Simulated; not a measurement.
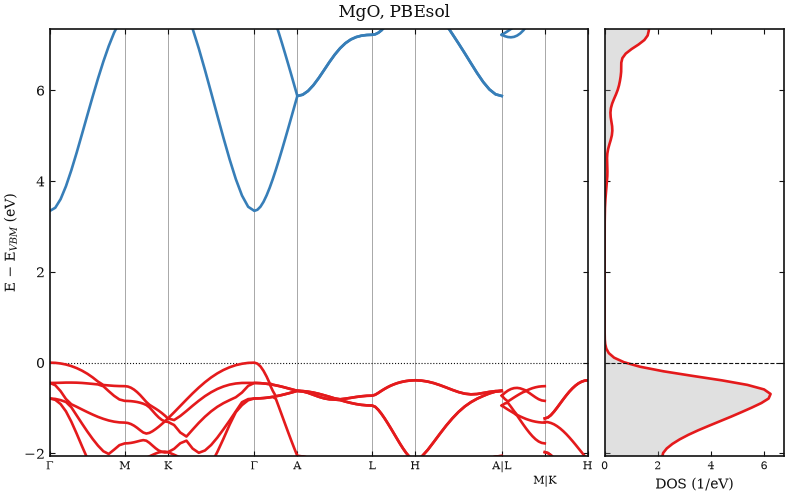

Band structure and density of states. Energies are counted from the top of the valence band. The DOS curve is built from the levels of the k mesh with Gaussians 0.55 eV wide, which also blur the band edges; ripples of that width can come from the mesh.

Structure: wurtzite MgO, space group P6_3mc (No. 186), 4 atoms in the cell; a = 3.308 Å, c = 4.983 Å (hexagonal axes).

Computed with an electronic-structure code: PBEsol, built-in PAW, no spin polarisation, no spin-orbit coupling, 9×9×6 k mesh, 420 eV cutoff.

Is there a gap? Give its size, its kind and where the band edges lie.

A wide-gap semiconductor or insulator. The gap along this path is 3.34 eV and direct: both edges lie at Γ.

How many bands meet at the valence-band top?

The top valence level at Γ is a single band, not degenerate (spin aside).

What are the direct gaps at Γ and A?

The direct gaps are 3.34 eV at Γ and 6.50 eV at A.

Where is the tallest peak of the filled states in the window?

Within the window shown, the tallest peak of the filled states lies 0.7 eV under the valence-band top, at about 6.2 states per eV and cell.

The PAW data sets were made with another functional. LDA, GGA and most meta-GGA functionals understate gaps. The usual form of MgO is rocksalt.

Run time: a run of the PBEsol band structure behind this (4 atoms in its input) needed 7 s (wall time) on one thread of Intel Xeon at 2.3 GHz. Launch command: `dft run input.yaml --threads 1 --pin off --max-ram 3584MiB --backend cpu --events-out ev --progress --plain --runs-dir out`. The host was shared with other jobs. The program was a development build.
